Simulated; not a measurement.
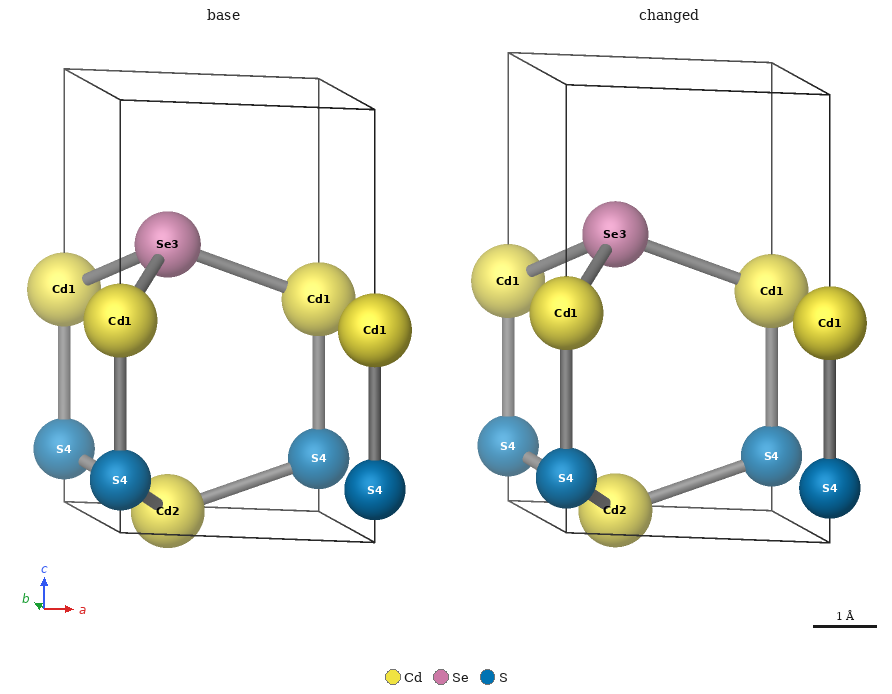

Left: a symmetric starting cell of Cd2SeS. Right: the same structure after one change, at the same scale. The picture is a ball-and-stick view of the cell of the calculation, seen slightly off an axis.

Method: DFT LDA, scalar-relativistic, plane waves, PAW. (plane-wave cutoff 420 eV; k-point mesh 9 × 9 × 6; occupations gaussian; smearing width 0.05 eV; no spin polarisation)

What distinguishes the right structure from the left one?

All lengths are scaled by +3.5 % (volume +10.9 %), the atoms keeping their fractional coordinates. No relaxation follows. The starting cell wasn't computed here and needn't be at equilibrium, so the pressure needn't be due to the change alone.

And its effect?

The pressure is −7.8 GPa (not all of it need come from the change, since the unchanged cell can be under pressure at this level too). The largest force is 0.083 eV/Å, on Se3, along −c. Among the bonded contacts that change: Cd–Se 2.690 → 2.785 Å, Cd–Se 2.657 → 2.750 Å, Cd–S 2.604 → 2.695 Å, Cd–S 2.578 → 2.668 Å. The space group stays P3m1 (No. 156).

Time and hardware: the LDA single point behind this (4 atoms in its input) needed 23 s (wall time) on one thread (processor not recorded). The program was a development build.
